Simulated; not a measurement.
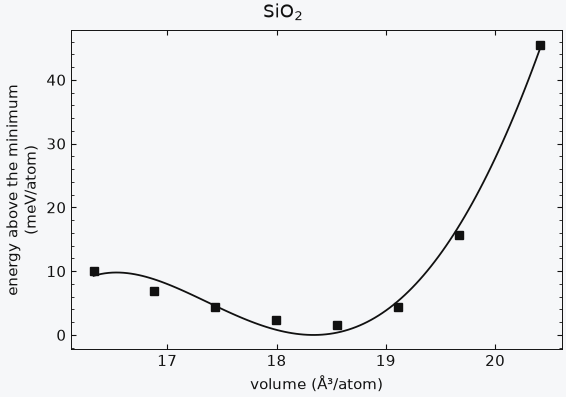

The plot gives the computed energy above the minimum against volume for SiO₂, space group Imma (No. 74).

Starting cell:
```
Si O
1.0
    -2.62355    4.77554    4.44230
     2.62355   -4.77554    4.44230
     2.62355    4.77554   -4.44230
Si O
4 8
Direct
  0.92942 0.84483 0.08459
  0.73976 0.15517 0.58459
  0.07058 0.15517 0.91541
  0.26024 0.84483 0.41541
  0.13070 0.88070 0.25000
  0.86930 0.11930 0.75000
  0.79283 0.50000 0.79283
  0.20717 0.00000 0.70717
  0.20717 0.50000 0.20717
  0.79283 0.00000 0.29283
  0.00000 0.00000 0.00000
  0.50000 0.00000 0.50000
```

Computed with an electronic-structure code: third-order Birch-Murnaghan fit to density functional energies at scaled volumes of the given relaxed cell, shape and atoms relaxed at each volume (as far as symmetry leaves them free); energies count from the fitted minimum; plane waves with PAW datasets, Γ-centred k mesh. Level: r2SCAN, no spin polarisation.

wave cutoff 500 eV; k mesh 6×6×6; occupations Gaussian; smearing width 0.02 eV.

From this curve and the settings, what does the calculation give for the pressure and gap on the k mesh at the same points?

The pressure falls from 1.00 GPa at volume 16.326 Å³/atom to −8.14 GPa at 20.408 Å³/atom, and changes sign near 18.55 Å³/atom. The gap on the k mesh stays open and runs from 6.142 eV at volume 16.326 Å³/atom to 5.971 eV at 20.408 Å³/atom, with its largest value, 6.184 eV, at 19.109 Å³/atom.

```json
{"volume (Å³/atom)": "16.326", "pressure (GPa)": "1.00", "gap on the k mesh (eV)": "6.142"}
{"volume (Å³/atom)": "16.883", "pressure (GPa)": "0.84", "gap on the k mesh (eV)": "6.142"}
{"volume (Å³/atom)": "17.439", "pressure (GPa)": "0.66", "gap on the k mesh (eV)": "6.149"}
{"volume (Å³/atom)": "17.996", "pressure (GPa)": "0.41", "gap on the k mesh (eV)": "6.159"}
{"volume (Å³/atom)": "18.552", "pressure (GPa)": "0.00", "gap on the k mesh (eV)": "6.179"}
{"volume (Å³/atom)": "19.109", "pressure (GPa)": "-1.85", "gap on the k mesh (eV)": "6.184"}
{"volume (Å³/atom)": "19.665", "pressure (GPa)": "-4.69", "gap on the k mesh (eV)": "6.122"}
{"volume (Å³/atom)": "20.408", "pressure (GPa)": "-8.14", "gap on the k mesh (eV)": "5.971"}
```

Caveats: poor fit; pressure derivative unusual; xc potential rough in thin density.

Wall time of the runs with 12 atoms in the input, where recorded: r2SCAN cell relaxation, 44 s; r2SCAN fixed-volume relaxation (7 runs), 56 to 75 s each. They ran on 2 threads of AMD EPYC 9R45 (Zen 5). Launch command: `dft run input.yaml --threads 2 --pin off --max-ram 5120MiB --backend cpu --events-out ev --progress --plain --runs-dir out`. This isn't a like-for-like benchmark. The hosts were shared with other jobs. The program was a development build.
